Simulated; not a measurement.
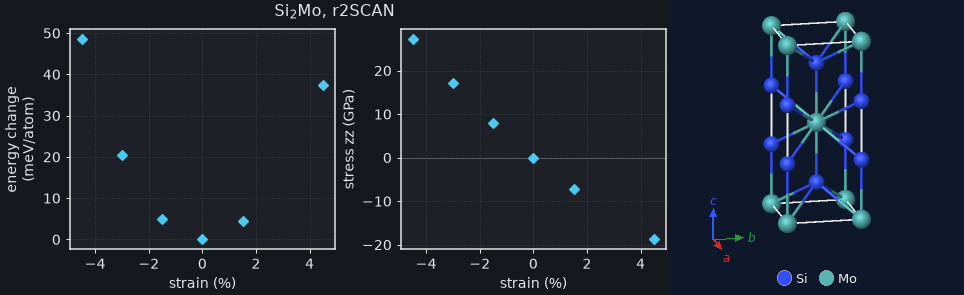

Plotted: energy change and stress zz against strain for Si₂Mo, space group I4/mmm (No. 139). The cell is drawn beside the plot.

Cell as given: a = 3.202 Å, b = 3.202 Å, c = 7.819 Å, α = 90.00°, β = 90.00°, γ = 90.00°; 6 atoms.

Calculation: energy, stress and cell of a relaxed crystal along a series of strains, atoms and what the cell freedom names relaxed within the symmetry; stress is positive in compression; plane waves with PAW datasets, Γ-centred k mesh; energies extrapolated to zero smearing. Level: r2SCAN, no spin polarisation.

wave cutoff 500 eV; k mesh 12×12×6; occupations Gaussian; smearing width 0.1 eV; strain kind uniaxial along c; cell freedom lengths a and b free, angles held.

The point at strain 3.0 % is left out of the plot. What does the calculation give there?

```tsv
strain (%)	energy change (meV/atom)	stress zz (GPa)
3.0	17.39	-13.39
```

Time and hardware: 7 timed runs behind this (inputs of 6 atoms) took 52 s to 2.3 min of wall time each (median 1.7 min), on one thread of Arm Neoverse V2 or Intel Xeon at 2.5 GHz (Skylake/Cascade Lake). The hosts were shared, and the program was a development build.
